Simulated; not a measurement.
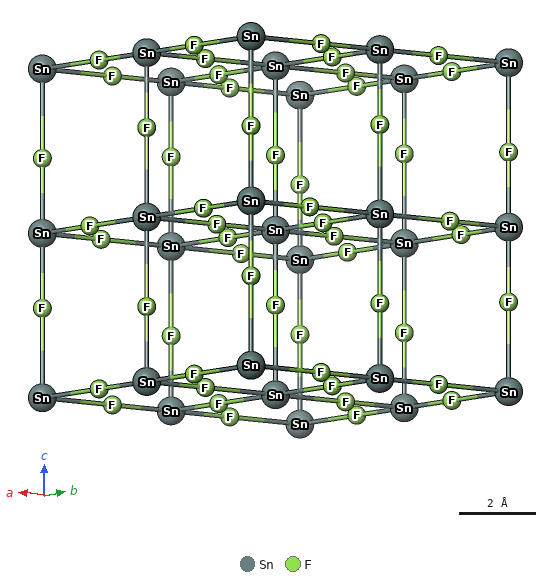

Lattice vibrations of solid SnF$_{3}$, at the zone centre. A ball-and-stick model of the conventional cell (4 times the calculation's cell), seen from a free direction. Lengths and directions refer to the drawn axes.

The calculation used DFT PBE, scalar-relativistic, plane waves, PAW.

Input file:
```yaml
crystal:
  lattice:
    - [0.0, 4.4015004481, 4.4015004481]
    - [4.4015004481, 0.0, 4.4015004481]
    - [4.4015004481, 4.4015004481, 0.0]
  atoms:
    - { symbol: Sn, position: [0.0, 0.0, 0.0] }
    - { symbol: Sn, position: [0.5, 0.5, 0.5] }
    - { symbol: F, position: [0.7279646551, 0.2720353449, 0.2720353449] }
    - { symbol: F, position: [0.2720353449, 0.7279646551, 0.2720353449] }
    - { symbol: F, position: [0.2720353449, 0.7279646551, 0.7279646551] }
    - { symbol: F, position: [0.7279646551, 0.2720353449, 0.7279646551] }
    - { symbol: F, position: [0.2720353449, 0.2720353449, 0.7279646551] }
    - { symbol: F, position: [0.7279646551, 0.7279646551, 0.2720353449] }
basis:
  ecutwfc: 420
kpoints:
  mp_grid: { grid: [6, 6, 6] }
hamiltonian:
  xc: pbe
scf:
  occupations: { method: fixed }
output:
  eigenvalues: true
phonons:
  method: dfpt
  dielectric: true
  rigid_motions: translations
  eigenvectors: true
```

Run as
```bash
dft run input.yaml --threads 1 --pin off --max-ram 2560MiB --backend cpu --events-out ev --progress --plain --runs-dir out
```

Frequencies are those without the non-analytic (LO–TO) term.

Q: Give the spectrum at this point.

A: The calculation's cell holds 8 atoms, so there are 21 optical modes, in 8 levels. The optical modes span T₁g + 3T₁u + T₂u + T₂g + E_g + A₁g. One level is unstable (imaginary frequency).

```tsv
level	symmetry	frequency (cm⁻¹)	activity
1	T₁g	19i	silent
2	T₁u	105	infrared-active
3	T₂u	122	silent
4	T₂g	207	Raman-active
5	T₁u	214	infrared-active
6	E_g	412	Raman-active
7	T₁u	451	infrared-active
8	A₁g	522	Raman-active
```

The displacement patterns (one member of each degenerate set), 6 of the levels:

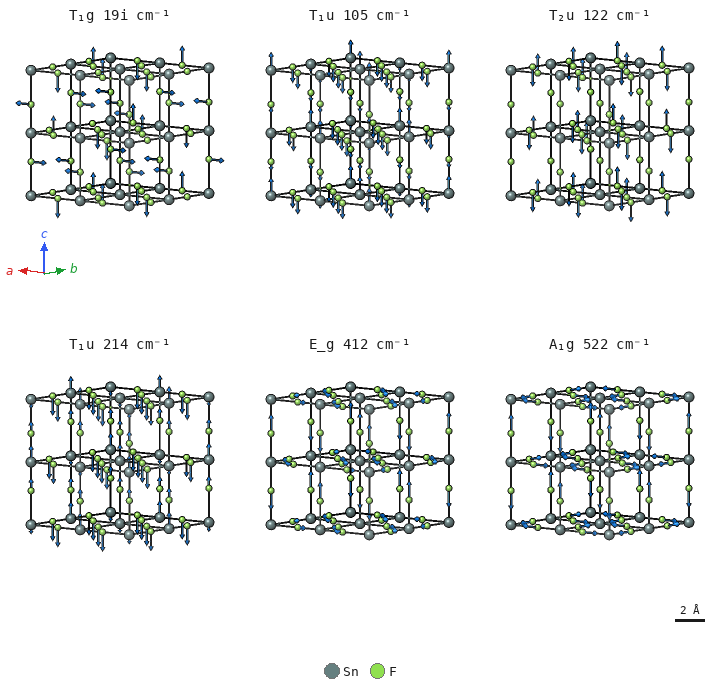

Cost: the PBE phonon run behind this took 5.7 min on one thread of AMD EPYC 7R43 (Zen 3), with a peak memory of 2 GiB. The host was shared, so the time is rough. The program was a development build.
